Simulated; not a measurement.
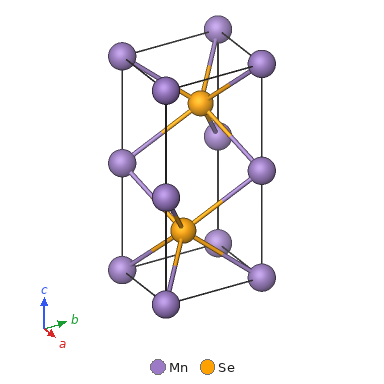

System: MnSe, space group P6_3/mmc (No. 194). The picture shows the cell.

Structure:
```
CELL_PARAMETERS angstrom
3.85937 0.00000 0.00000
-1.92968 3.34231 0.00000
0.00000 0.00000 5.97241
ATOMIC_POSITIONS crystal
Mn 0.00000 0.00000 0.00000
Mn 0.00000 0.00000 0.50000
Se 0.66667 0.33333 0.25000
Se 0.33333 0.66667 0.75000
```

Input of one of the runs behind the figure:
```
crystal:
  lattice:
    - [3.8593697997, 0.0, 0.0]
    - [-1.9296848998, 3.3423122891, 0.0]
    - [0.0, 0.0, 5.972411]
  atoms:
    - { symbol: Mn, position: [0.0, 0.0, 0.0], spin: 4.0 }
    - { symbol: Mn, position: [0.0, 0.0, 0.5], spin: 4.0 }
    - { symbol: Se, position: [0.6666666667, 0.3333333333, 0.25] }
    - { symbol: Se, position: [0.3333333333, 0.6666666667, 0.75] }
basis:
  ecutwfc: 420
kpoints:
  mp_grid: { grid: [12, 12, 8] }
hamiltonian:
  xc: pbe
scf:
  occupations: { method: gaussian, width: 0.1 }
  lower_state_search: "off"
output:
  forces: true
  stress: true
  eigenvalues: true
  populations: true
magnetization:
  spin_polarized: true
relax:
  adjacent_minimum: "off"
  f_tol: 0.01
  max_steps: 60
  cell: { stress_tol: 0.05 }
```

Command:
```bash
dft run input.yaml --threads 1 --pin off --max-ram 2560MiB --backend cpu --events-out ev --progress --plain --runs-dir out
```

Method: several magnetic starts of one crystal ranked with cell and atoms relaxed in each order, signs over the magnetic atoms (u up, d down); plane-wave DFT of a periodic cell. Level: PBE.

- cell charge: 0 e
- exact exchange fraction: 0
- potentials: PAW default
- wave cutoff: 420 eV
- k mesh: 12x12x8
- occupation rule: Gaussian
- occupation width: 0.1 eV

Key: 1 = non-magnetic; 2 = ferromagnetic; 3 = antiferromagnetic (signs ud).

Describe the result: the energy above the lowest of each magnetic start.

Among these starts the lowest is no. 3; the next, no. 2, is 116 meV/atom higher.

| magnetic start | energy above the lowest (meV/atom) | largest site moment (μB) | final order |
| --- | --- | --- | --- |
| no. 1 | 452 | 0.000 | non-magnetic |
| no. 2 | 116 | 3.935 | ferromagnetic |
| no. 3 | 0 | 4.037 | antiferromagnetic |

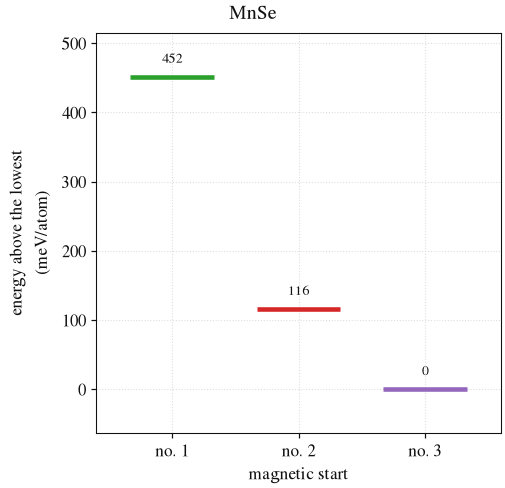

Run times: 3 timed runs behind this (PBE cell relaxation; inputs of 4 atoms) took 2.5 to 4.2 min of wall time each, on one thread of Arm Neoverse V1. The hosts were shared with other jobs. The program was a development build.
